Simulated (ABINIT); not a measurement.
## Run report: MnAu, geometry relaxation (part 4 of 4)

MnAu (Pm-3m, 2 atoms in the cell); Kohn-Sham DFT of a periodic cell, PBEsol, JTH PAW PBE v2.0, spin-polarised (ABINIT 10.8.3); cutoff 707.5 eV, 6×6×6 k-mesh, fermi-dirac of 0.05 eV, collinear spins. The structure derives from a Materials Project entry.

Geometry of the input (Å; fractional positions):
```
3.2078  0.0000  0.0000
0.0000  3.2078  0.0000
0.0000  0.0000  3.2078
Au 0.0000  0.0000  0.0000
Mn 0.5000  0.5000  0.5000
```

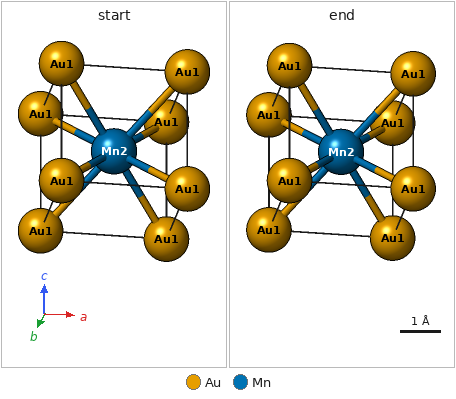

*Before (left) and after (right) the relaxation, at one scale (ball-and-stick view of the cell of the calculation, seen at an oblique angle).*

The energy falls by 16.0 meV per atom in 5 geometry steps. All forces vanish by symmetry, so only the cell relaxes. No atom moves by more than 0.005 Å relative to the cell. The volume changes by −5.2 %, with a = b = c 3.208 → 3.151 Å (−1.8 %). Among the contacts that change: Au1–Mn2 2.778 → 2.729 Å. The space group stays Pm-3m (No. 221). (Atoms are counted from 1 in the order of the input.)

Run time: the PBEsol cell relaxation behind this (2 atoms in its input) took 7.1 min of wall time on one thread of Arm Neoverse V2. The command was `abinit run.abi > log 2>&1`. The host was shared with other jobs.
